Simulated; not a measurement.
# Nudged elastic band of Si$_{8}$HS$_{16}$ (part 3 of 3)

The same run, continued: Si$_{8}$HS$_{16}$ (defect cell, 25 atoms in the cell); DFT PBE, scalar-relativistic, plane waves, PAW, spin-polarised; cutoff 420 eV, 2×2×2 k-mesh, Gaussian smearing of 0.02 eV, collinear spins. The structure derives from a Materials Project entry. It belongs to a series of runs on one base structure; here: climbing-image band for the jump of H by 3.42 A.

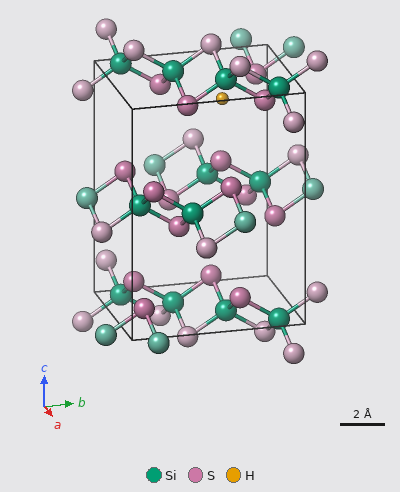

*The structure as given in the input (ball-and-stick view of the cell of the calculation, seen slightly off an axis; neighbours outside the cell are drawn fainter).*

### Output, continued
```
  k-point 2 ↑: bands = ["-13.7473", "-13.7268", "-12.9749", "-12.9729", "-12.9558", "-12.9557", "-11.8164", "-11.7995", "-11.3241", "-11.3097", "-11.2857", "-11.2825", "-11.2774", "-11.2632", "-11.2595", "-11.2579", "-6.9160", "-6.8972", "-5.4850", "-5.4589", "-5.4305", "-5.4268", "-4.9631", "-4.8384", "-4.0019", "-3.9040", "-3.8162", "-3.7938", "-3.7609", "-3.7541", "-3.0859", "-3.0374", "-3.0084", "-2.9968", "-2.9928", "-2.9530", "-2.9206", "-2.9074", "-1.9888", "-1.8947", "-1.8569", "-1.7943", "-1.5867", "-1.2409", "-1.2105", "-1.2022", "-1.1911", "-1.1621", "-1.1444", "-1.0398", "-0.9668", "-0.8676", "-0.6257", "-0.5384", "-0.4339", "-0.3478", "-0.3409", "-0.3263", "-0.2057", "-0.1683", "-0.1215", "-0.1165", "0.4068", "0.5184", "0.6950", "3.9191", "3.9534", "3.9592", "4.0320", "4.2153", "4.5222", "4.8889", "4.9082", "5.0540", "5.2867", "5.3026", "5.3461", "5.3679", "5.3737", "5.3991", "5.4771", "5.6908", "6.0612", "6.1044", "6.2075", "6.3620", "6.4060", "6.6642", "6.6771", "6.7856"]
  k-point 3 ↓: bands = ["-13.7376", "-13.7222", "-12.9664", "-12.9611", "-12.9532", "-12.9502", "-11.8040", "-11.7977", "-11.3118", "-11.2922", "-11.2820", "-11.2745", "-11.2735", "-11.2594", "-11.2571", "-11.2559", "-6.9061", "-6.8923", "-5.4555", "-5.4506", "-5.4251", "-5.4229", "-4.9423", "-4.8284", "-3.9698", "-3.8895", "-3.7938", "-3.7877", "-3.7534", "-3.7500", "-3.0438", "-3.0082", "-2.9992", "-2.9933", "-2.9877", "-2.9483", "-2.9089", "-2.9024", "-1.9255", "-1.8683", "-1.8458", "-1.7753", "-1.2781", "-1.2280", "-1.2048", "-1.1947", "-1.1885", "-1.1492", "-1.1337", "-1.0266", "-0.9564", "-0.8301", "-0.6147", "-0.5260", "-0.3575", "-0.3371", "-0.3351", "-0.3229", "-0.1730", "-0.1609", "-0.1151", "-0.1112", "0.4924", "0.5267", "3.3759", "3.9374", "3.9550", "3.9605", "4.1083", "4.3660", "4.5734", "4.9006", "4.9304", "5.1366", "5.2946", "5.3140", "5.3553", "5.3719", "5.3800", "5.4329", "5.5771", "5.7060", "6.0708", "6.1191", "6.2548", "6.3784", "6.4379", "6.6711", "6.7013", "6.7977"]
this run last wrote the band of iteration 2 to [file]
--- NEB band (5 images, 2 band iterations, 73 SCF iterations, 32 more in tests of the images' electronic states and relaxations of end points) ---
  forward barrier  = 0.039160 eV
  backward barrier = 0.039160 eV
  lagrangian_above_aufbau_ev (what the smearing adds, to first order; not taken off the barriers): saddle image +0.000000 eV, end points +0.000000 and +0.000000 eV
  climbing image's point = of an order that was not read
  energies are F+E_penalty+E_count in eV, relative to image 0
  image     s (Å)  Δ vs image 0  max|band force component| (eV/Å)     M (μB)  M_abs (μB)
      0    0.0000      0.000000                                 —    +1.0000      1.0422
      1    0.8521      0.021140                          1.422e-2    +1.0000      1.0427
  *   2    1.7041      0.039160                          2.150e-2    +1.0000      1.0473
      3    2.5561      0.021140                          1.422e-2    +1.0000      1.0427
      4    3.4082      0.000000                                 —    +1.0000      1.0422
  climbing-image geometry (image 2):
  cell:  # Å, volume = 789.9251 Å³
    - [6.3694095338, 0.0, 5.5926732788]
    - [-6.3694095338, 0.0, 5.5926732788]
    - [0.0, -11.0875937416, 0.0]
  atoms:
    - { symbol: Si, position: [0.37573796562978734, 0.8742158146476592, 0.49707351905405445] }
    - { symbol: Si, position: [0.3760263729529055, 0.3740645546160824, 0.004790115196619574] }
    - { symbol: Si, position: [0.874262033645571, 0.37578418358883703, 0.49707351940016137] }
    - { symbol: Si, position: [0.873973622207687, 0.8759354454245964, 0.004790115323266764] }
    - { symbol: Si, position: [0.12500000015902477, 0.6249999993470109, 0.49623775094076766] }
    - { symbol: Si, position: [0.1249999967831066, 0.12500000016495177, 0.004053683594157069] }
    - { symbol: Si, position: [0.6249999997988981, 0.12499999992418556, 0.4980379789886085] }
    - { symbol: Si, position: [0.6249999978376849, 0.6249999997876278, 0.005959023585070682] }
    - { symbol: S, position: [0.4094355143870401, 0.588761241564741, 0.10994288604064793] }
    - { symbol: S, position: [0.409317100266971, 0.08922107735345178, 0.6019381167812746] }
    - { symbol: S, position: [0.9090501780414106, 0.09231086805293787, 0.10786637215096041] }
    - { symbol: S, position: [0.9090426977628973, 0.5922804801220002, 0.5999820588802728] }
    - { symbol: S, position: [0.08969830204124205, 0.409011756939197, 0.3926742521648123] }
    - { symbol: S, position: [0.08878571649810663, 0.9095230341549576, 0.8995083342494723] }
    - { symbol: S, position: [0.5920850898989578, 0.9093204239034225, 0.3939888184123201] }
    - { symbol: S, position: [0.5925278679399676, 0.40939452267785603, 0.9018124591337001] }
    - { symbol: S, position: [0.16121427704903074, 0.3404769675834742, 0.8995083358100916] }
    - { symbol: S, position: [0.16030169661354804, 0.8409882424843029, 0.39267425302503756] }
    - { symbol: S, position: [0.6574721269273478, 0.8406054779891101, 0.9018124606102563] }
    - { symbol: S, position: [0.6579149095281112, 0.34067957663565607, 0.3939888194336079] }
    - { symbol: S, position: [0.3409573038135518, 0.6577195170531039, 0.5999820576019871] }
    - { symbol: S, position: [0.3409498163103726, 0.15768913111732044, 0.10786637086766768] }
    - { symbol: S, position: [0.8406828993908961, 0.16077892047943282, 0.6019381161017927] }
    - { symbol: S, position: [0.8405644825933054, 0.6612387571893634, 0.10994288450427427] }
    - { symbol: H, position: [0.1250000319225791, 0.6250000071987221, 0.8554323915491168] }
```

### The last band as extended XYZ (Å, eV, eV/Å)
```
25
Lattice="6.3694 0.0000 5.5927 -6.3694 0.0000 5.5927 0.0000 -11.0876 0.0000" Properties=species:S:1:pos:R:3:forces:R:3 image=0 energy=-19549.39697
Si   -3.1587   -5.4827    7.0067   -0.0002   0.0018   0.0013
Si   -0.0055   -0.0799    4.1758    0.0012   0.0075   0.0055
Si    3.1935   -5.5096    7.0055    0.0012   0.0016  -0.0003
Si   -0.0351   -0.0525    9.7670    0.0007  -0.0007  -0.0109
Si   -3.1577   -5.4838    4.2101   -0.0010   0.0027  -0.0013
Si   -0.0353   -0.0526    1.3799    0.0052  -0.0046  -0.0015
Si    3.1927   -5.5085    4.2113    0.0015   0.0008  -0.0011
Si   -0.0054   -0.0794    6.9710    0.0039   0.0047   0.0082
S    -1.0870   -1.3042    5.5742   -0.0071  -0.0077  -0.0067
S     2.0805   -6.6815    2.7951    0.0004  -0.0002   0.0009
S     5.2143   -1.2396    5.5727    0.0045   0.0020   0.0085
S     2.0817   -6.6829    8.4216    0.0012  -0.0003  -0.0002
S    -2.0432   -4.3135    2.7947   -0.0001  -0.0016   0.0010
S    -5.3107   -9.9286    5.5729   -0.0046  -0.0036   0.0089
S    -2.0448   -4.3118    8.4219   -0.0001  -0.0013  -0.0003
S     1.1201   -9.9844    5.5737    0.0001   0.0025  -0.0065
S    -1.2213  -10.0477    2.8015    0.0035  -0.0037  -0.0034
S    -4.3444   -4.3622    5.6077    0.0015  -0.0046  -0.0010
S    -1.2206  -10.0469    8.3453    0.0021  -0.0032   0.0058
S     1.9974   -4.3972    5.6090    0.0034  -0.0042  -0.0001
S    -1.9521   -6.5835    5.6092   -0.0026   0.0023  -0.0010
S     1.1820   -1.1699    2.7561   -0.0064   0.0049  -0.0124
S     4.3726   -6.6384    5.6076   -0.0037   0.0023   0.0003
S     1.1819   -1.1697    8.3912   -0.0032   0.0025   0.0062
H    -2.1616   -9.5097    5.5647   -0.0015   0.0001   0.0003
25
Lattice="6.3694 0.0000 5.5927 -6.3694 0.0000 5.5927 0.0000 -11.0876 0.0000" Properties=species:S:1:pos:R:3:forces:R:3 image=1 energy=-19549.37583
Si   -3.1642   -5.4922    7.0034    0.0008  -0.0001  -0.0018
Si    0.0013   -0.0691    4.1819   -0.0043   0.0067   0.0057
Si    3.1873   -5.5074    7.0031    0.0013  -0.0013  -0.0006
Si   -0.0287   -0.0572    9.7716   -0.0087   0.0059  -0.0108
Si   -3.1684   -5.4889    4.2072    0.0023  -0.0005   0.0014
Si   -0.0203   -0.0533    1.3833    0.0059  -0.0098  -0.0067
Si    3.1918   -5.5116    4.2073   -0.0004  -0.0024   0.0014
Si   -0.0047   -0.0757    6.9785    0.0008  -0.0013  -0.0103
S    -1.1177   -1.2634    5.5755   -0.0089  -0.0037  -0.0007
S     2.0623   -6.6735    2.7959   -0.0006   0.0004   0.0023
S     5.2053   -1.2233    5.5817    0.0040  -0.0076  -0.0013
S     2.0528   -6.6647    8.4142    0.0022  -0.0048  -0.0009
S    -2.0354   -4.3303    2.7965   -0.0008   0.0002  -0.0001
S    -5.2756   -9.9530    5.5719   -0.0140   0.0062   0.0056
S    -2.0293   -4.3359    8.4142    0.0017   0.0034   0.0015
S     1.1389   -9.9928    5.5859   -0.0037   0.0058  -0.0081
S    -1.1843  -10.0153    2.7986   -0.0168   0.0068   0.0026
S    -4.3378   -4.3538    5.6082   -0.0011  -0.0009  -0.0007
S    -1.1972  -10.0253    8.3578    0.0058  -0.0074   0.0069
S     2.0121   -4.3795    5.6017   -0.0038   0.0029   0.0016
S    -1.9814   -6.6128    5.6025   -0.0007   0.0000   0.0039
S     1.1724   -1.1854    2.7679    0.0048  -0.0050  -0.0032
S     4.3543   -6.6532    5.6086    0.0021  -0.0017  -0.0018
S     1.1599   -1.1987    8.3924    0.0025   0.0061  -0.0040
H    -2.6690   -9.5041    4.8727    0.0295   0.0020   0.0183
25
Lattice="6.3694 0.0000 5.5927 -6.3694 0.0000 5.5927 0.0000 -11.0876 0.0000" Properties=species:S:1:pos:R:3:forces:R:3 image=3 energy=-19549.37583
Si   -3.1873   -5.5074    6.9786   -0.0013  -0.0013   0.0006
Si    0.0287   -0.0572    4.2101    0.0087   0.0059   0.0108
Si    3.1642   -5.4922    6.9783   -0.0008  -0.0001   0.0018
Si   -0.0013   -0.0691    9.7997    0.0043   0.0067  -0.0057
Si   -3.2010   -5.4889    4.1818   -0.0023  -0.0005  -0.0014
Si    0.0203   -0.0533    1.4131   -0.0059  -0.0098   0.0067
Si    3.1776   -5.5116    4.1817    0.0004  -0.0024  -0.0014
Si    0.0047   -0.0757    7.0032   -0.0008  -0.0013   0.0103
S    -1.1599   -1.1987    5.5893   -0.0025   0.0061   0.0040
S     2.0151   -6.6532    2.7804   -0.0021  -0.0016   0.0018
S     5.1970   -1.1854    5.6211   -0.0048  -0.0050   0.0032
S     1.9814   -6.6128    8.3792    0.0007   0.0000  -0.0039
S    -2.0316   -4.3538    2.7808    0.0011  -0.0009   0.0007
S    -5.1851  -10.0153    5.5904    0.0168   0.0068  -0.0026
S    -2.0121   -4.3795    8.3800    0.0038   0.0029  -0.0016
S     1.1972  -10.0253    5.6239   -0.0058  -0.0074  -0.0069
S    -1.0938   -9.9530    2.8171    0.0140   0.0062  -0.0056
S    -4.3340   -4.3303    5.5925    0.0008   0.0002   0.0001
S    -1.1389   -9.9928    8.3958    0.0037   0.0058   0.0081
S     2.0293   -4.3359    5.5675   -0.0017   0.0034  -0.0015
S    -2.0528   -6.6647    5.5675   -0.0022  -0.0048   0.0009
S     1.1641   -1.2233    2.8073   -0.0040  -0.0076   0.0013
S     4.3071   -6.6735    5.5931    0.0006   0.0004  -0.0023
S     1.1177   -1.2634    8.4062    0.0089  -0.0037   0.0007
H    -3.7004   -9.5041    3.5163   -0.0295   0.0020  -0.0183
25
Lattice="6.3694 0.0000 5.5927 -6.3694 0.0000 5.5927 0.0000 -11.0876 0.0000" Properties=species:S:1:pos:R:3:forces:R:3 image=4 energy=-19549.39697
Si   -3.1935   -5.5096    6.9762   -0.0012   0.0016   0.0003
Si    0.0351   -0.0525    4.2147   -0.0007  -0.0007   0.0109
Si    3.1587   -5.4827    6.9749    0.0002   0.0018  -0.0013
Si    0.0055   -0.0799    9.8059   -0.0012   0.0075  -0.0055
Si   -3.2117   -5.4838    4.1790    0.0010   0.0027   0.0013
Si    0.0353   -0.0526    1.4165   -0.0052  -0.0046   0.0015
Si    3.1767   -5.5085    4.1777   -0.0015   0.0008   0.0011
Si    0.0054   -0.0794    7.0107   -0.0039   0.0047  -0.0082
S    -1.1819   -1.1697    5.5905    0.0032   0.0025  -0.0062
S     1.9968   -6.6384    2.7814    0.0037   0.0023  -0.0003
S     5.1874   -1.1699    5.6329    0.0064   0.0049   0.0124
S     1.9521   -6.5835    8.3725    0.0026   0.0023   0.0010
S    -2.0250   -4.3622    2.7813   -0.0015  -0.0046   0.0010
S    -5.1481  -10.0477    5.5876   -0.0035  -0.0037   0.0034
S    -1.9974   -4.3972    8.3726   -0.0034  -0.0042   0.0001
S     1.2206  -10.0469    5.6364   -0.0021  -0.0032  -0.0058
S    -1.0587   -9.9286    2.8161    0.0046  -0.0036  -0.0089
S    -4.3262   -4.3135    5.5943    0.0001  -0.0016  -0.0010
S    -1.1201   -9.9844    8.4079   -0.0001   0.0025   0.0065
S     2.0448   -4.3118    5.5598    0.0001  -0.0013   0.0003
S    -2.0817   -6.6829    5.5601   -0.0012  -0.0003   0.0002
S     1.1551   -1.2396    2.8164   -0.0045   0.0020  -0.0085
S     4.2889   -6.6815    5.5939   -0.0004  -0.0002  -0.0009
S     1.0870   -1.3042    8.4074    0.0071  -0.0077   0.0067
H    -4.2078   -9.5097    2.8244    0.0015   0.0001  -0.0003
```

Timing: the PBE path search behind this (25 atoms in its input) took 3.4 min of wall time on 4 threads of AMD EPYC 7B13 (Zen 3), with a peak memory of 3.8 GiB. Launch command: `dft run input.yaml --threads 4 --pin off --max-ram 8192MiB --backend cpu --events-out ev --progress --plain --runs-dir out`. The host was shared, so the time is rough. The program was a development build.
